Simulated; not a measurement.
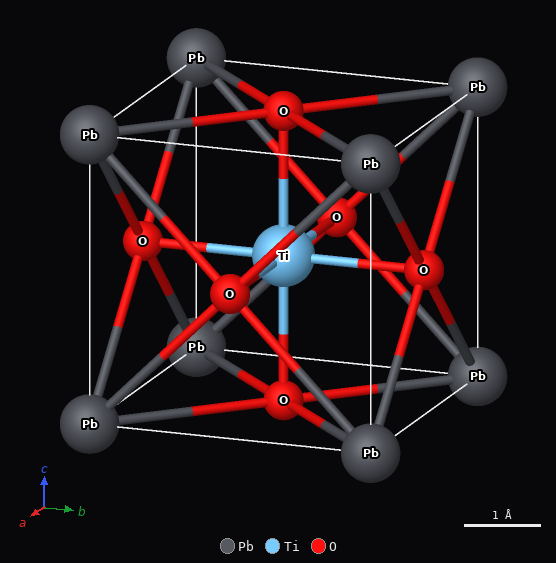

The crystal in a ball-and-stick representation, seen slightly off an axis. The wireframe shows the conventional unit cell. Cell: a = 3.98 Å, b = 3.98 Å, c = 3.98 Å, α = 90.00°, β = 90.00°, γ = 90.00°.

What is drawn is a measured structure from the Crystallography Open Database, scaled to 100.5 % of the listed volume; it hasn't been relaxed. An electronic-structure calculation with the program was run on it.

Notes on the structure:

This is TiPbO$_{3}$. The symmetry is that of Pm-3m (No. 221), on a primitive cubic lattice. The structure is of the kind named cubic perovskite. Counting shared atoms by their share gives 1 Ti, 1 Pb, 3 O, or 5 atoms. About every Pb there are twelve O in a cuboctahedral arrangement at about 2.8 Å. The neighbours of Ti are six O in an octahedral arrangement at about 2.0 Å. Each O atom is coordinated by four Pb and two Ti in a distorted octahedral arrangement (about 2.8 Å to Pb, 2.0 Å to Ti). The bonds build a three-dimensional framework.

Computational set-up: DFT, PAW plane waves, r2SCAN, a 500 eV plane-wave basis, k-grid 7×7×7, Fermi-Dirac smearing of 0.045 eV, no spin polarisation.

Does it come out as a metal, or with a gap?

A semiconductor at this level, with a gap of 2.13 eV on the k-mesh.

Give the Bader charge of each element.

Ti +2.35 e; Pb +1.45 e; O -1.27 e.

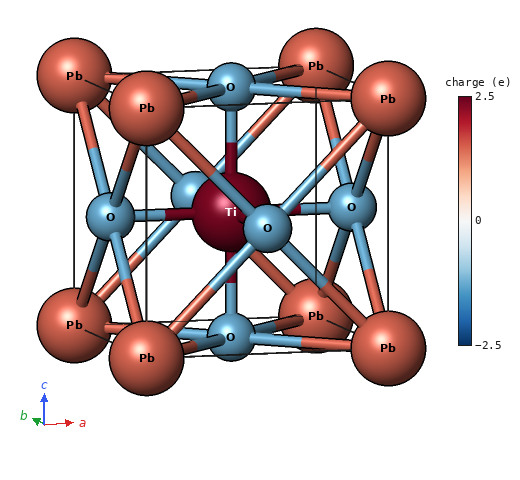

The atoms coloured by those charges. The run's cell of 5 atoms is drawn.

Do the forces and the stress vanish for this geometry?

No. All forces vanish to within 0.01 eV/Å. The pressure is -5.7 GPa, so the cell would contract.

The run behind this (5 atoms in its input) took 40 s of wall time on one thread (processor not recorded). The program was a development build.
